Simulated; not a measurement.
# W3S6N: single-point calculation (part 1 of 3)

The run: single-point calculation of W3S6N (slab, 10 atoms in the cell). Method and program: DFT, PBEsol, plane waves, PAW, spin-polarised.

The structure derives from an entry of the Crystallography Open Database. Some settings of this run were made unusual or wrong on purpose. Figures and captions count atoms from 1; the log counts them from 0 in places.

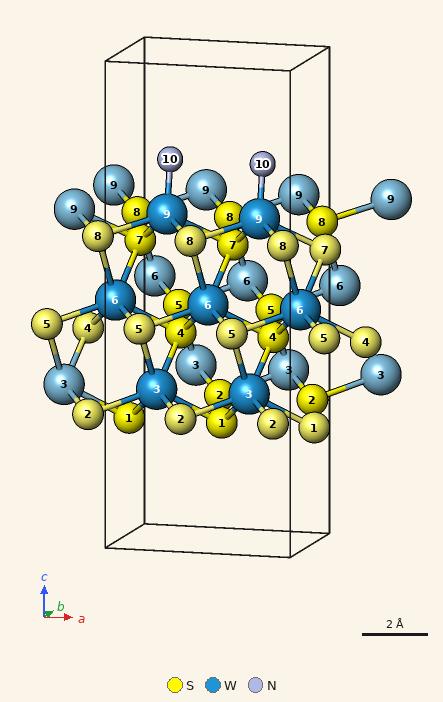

*The structure as given in the input (ball-and-stick view of the 2 × 1 repeat of the cell, with the vacuum cut short, seen slightly off an axis; neighbours outside the cell are drawn fainter; atoms are numbered from 1 in the order of the input). An atom can appear more than once, as a periodic image.*

Near neighbours in the periodic cell (some may lie outside the picture): S has 2 W at 2.40 Å; W has 6 S at 2.39 to 2.51 Å; S has 3 W at 2.39 to 2.51 Å; W has 1 N at 1.70 Å and 4 S at 2.40 Å; N has 1 W at 1.70 Å.

### Input
```yaml
crystal:
  lattice:
    - [3.1476068045, 0.0, 0.0]
    - [-1.5738034023, 6.4349390115, 0.0]
    - [0.0, 0.0, 25.5179716437]
  atoms:
    - { symbol: S, position: [0.14145359, 0.28290718, 0.3330985753] }
    - { symbol: S, position: [0.9004252594, 0.8008505187, 0.3504372185] }
    - { symbol: W, position: [0.5308948236, 0.0617896473, 0.3770198047] }
    - { symbol: S, position: [0.6713612265, 0.342722453, 0.4388513177] }
    - { symbol: S, position: [0.4303328959, 0.8606657918, 0.4561899608] }
    - { symbol: W, position: [0.060612858, 0.1212212194, 0.4815374264] }
    - { symbol: S, position: [0.205791969, 0.4114211245, 0.5472940799] }
    - { symbol: S, position: [0.9582640231, 0.9165380301, 0.5651502998] }
    - { symbol: W, position: [0.5910834275, 0.1820470094, 0.5881323354] }
    - { symbol: "N", position: [0.6101032277, 0.219926429, 0.6539694734], spin: 3.0 }
basis:
  ecutwfc: 420
kpoints:
  mp_grid: { grid: [9, 4, 1] }
hamiltonian:
  xc: pbesol
scf:
  occupations: { method: gaussian, width: 0.05 }
  convergence: { dr2_threshold: 1.0e-14 }
  max_iter: 75
output:
  forces: true
  eigenvalues: true
magnetization:
  spin_polarized: true
efield:
  axis: 3
  dipole_correction: true
  ramp_width: 0.04
```

Hardware: 2 threads of Intel Xeon (Granite Rapids), 32 GiB of memory available, shared host.

Launched with:
```bash
dft run input.yaml --threads 2 --pin off --max-ram 5120MiB --backend cpu --events-out ev --progress --plain --runs-dir out
```

### The program's output
```
Engine: dft, x86_64-unknown-linux-gnu
Pseudopotentials: kind: paw
Pseudopotential: S, paw, valence charge 6, recommended cutoff 420 eV (normal), S.paw
Pseudopotential: W, paw, valence charge 14, recommended cutoff 420 eV (normal), W.paw
Pseudopotential: N, paw, valence charge 5, recommended cutoff 420 eV (normal), N.paw
Functional definition: PBEsol
  exchange = pbesol_x
  correlation = pbesol_c
Crystal: 10 atoms, lattice volume = 516.858 Å³
Basis set: ecut = 420 eV, 10069 PW (Γ), exchange–correlation on 48×90×360 points (8 copies of the dense FFT grid, shifted against one another)
Bands: 53, of which v1, the nominal top of the filled ones, is band 42 counted from 1 (41 counted from 0)
Symmetry: 1 space group operations
k-points: 19 of 36 (time reversal used)
Non-local potential: S, projectors of the file, l = 0: 2, l = 1: 2, l = 2: 2
Non-local potential: W, projectors of the file, l = 0: 3, l = 1: 2, l = 2: 2, l = 3: 1
Non-local potential: N, projectors of the file, l = 0: 2, l = 1: 2, l = 2: 1
PAW form: soft (Blöchl's): semilocal exchange-correlation on the pseudo side does not see the compensation charge
PAW frozen core: S, regenerated for the run's functional, and the local potential with it (the file was generated under x = pbe(κ = 0.804, μ = 0.2195149727645171), c = pbe(β = 0.06672455060314922))
PAW frozen core: W, regenerated for the run's functional, and the local potential with it (the file was generated under x = pbe(κ = 0.804, μ = 0.2195149727645171), c = pbe(β = 0.06672455060314922))
PAW frozen core: N, regenerated for the run's functional, and the local potential with it (the file was generated under x = pbe(κ = 0.804, μ = 0.2195149727645171), c = pbe(β = 0.06672455060314922))
PAW one-centre angular grid: S, 110 points (default); XC on 64 Gauss nodes
PAW one-centre angular grid: W, 590 points (default); XC on 64 Gauss nodes
PAW one-centre angular grid: N, 110 points (default); XC on 64 Gauss nodes
Initial density: superposition of atomic densities (neutral atoms: chi_scale 0, normalization atom)
Starting moments: Σ|m| = 3 μB on 1 of 10 sites
Initial wavefunctions: pseudopotential atomic-orbital guess
Functional: x = pbesol(κ = 0.804, μ = 0.12345679012345678), c = pbesol(β = 0.046)
```

Cost: the run behind this (10 atoms in its input) took 63 s (wall time) on 2 threads of Intel Xeon 6975P-C (Granite Rapids). The machine was shared, so the time is rough. The program was a development build.
